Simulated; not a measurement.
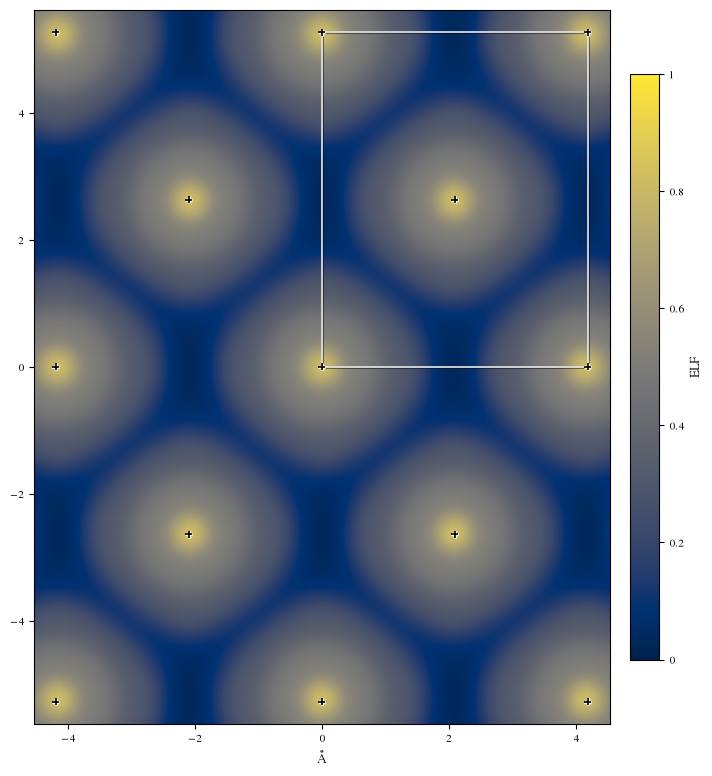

The electron localisation function on a plane through atoms (crosses mark nuclei in the plane).

Method: Kohn-Sham DFT of a periodic cell, PBE, built-in PAW.

Candidates:
A. ZnCl2, a = 3.70 Å, b = 3.70 Å, c = 17.40 Å, α = 90.00°, β = 90.00°, γ = 120.00°. Space group R-3m; not relaxed (largest force 0.9 eV/Å); computed pressure about −4 GPa in this cell.
B. Hg, a = 4.19 Å, b = 5.27 Å, c = 5.71 Å, α = 90.00°, β = 89.82°, γ = 90.00°. Space group C2/m; a structure from a database of computed crystals, not necessarily the ambient phase.
C. AlGaP2, a = 3.87 Å, b = 3.87 Å, c = 5.46 Å, α = 90.00°, β = 90.00°, γ = 90.00°. Space group P-4m2; a structure from a database of computed crystals, not necessarily the ambient phase; computed pressure about 2 GPa in this cell.

Which system is this?

Candidate B: Hg on the (001) plane of the standardised cell, which holds Hg. Hg–Hg (3.37 Å): the ELF is about 0.10 at the midpoint (no shared electron pair shows on this line).

Time and hardware: 3 timed runs behind this (PBE single point) took 3.3 to 4.4 s of wall time each, on 2 threads of Intel Xeon at 2.7 GHz. Launch command: `dft run input.yaml --threads 2 --pin off --max-ram 5120MiB --backend cpu --events-out ev --progress --plain --runs-dir out`. The hosts were shared, and the program was a development build.
